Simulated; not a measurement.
The compound is Ti₂CdC (space group P6_3/mmc, No. 194), taken as the geometry relaxed with the program, DFT PBE, scalar-relativistic, plane waves, PAW.

```
Ti Cd C
1.0
     3.10438    0.00000    0.00000
    -1.55219    2.68847    0.00000
     0.00000    0.00000   14.54233
Ti Cd C
4 2 2
Direct
  0.66667 0.33333 0.57734
  0.33333 0.66667 0.42266
  0.33333 0.66667 0.07734
  0.66667 0.33333 0.92266
  0.66667 0.33333 0.25000
  0.33333 0.66667 0.75000
  0.00000 0.00000 0.50000
  0.00000 0.00000 0.00000
```

Describe the stacking along c, naming the columns A, B, C as they first turn up.

C(A) – Ti(B) – Cd(C) – Ti(B) – C(A) – Ti(C) – Cd(B) – Ti(C) (eight layers in 14.54 Å).

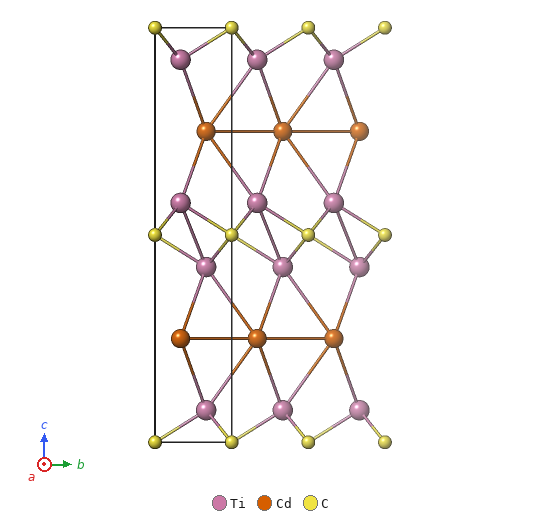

Projection along an edge of the hexagonal mesh, stacking direction c upwards. Every atom sits on one of the three columns of the mesh; call them A, B, C in the order in which they first turn up. The sequence starts with the first layer at or above the cell's origin.

The PBE cell relaxation behind this (8 atoms in its input) took 92 s of wall time on 2 threads (processor not recorded). The program was a development build.
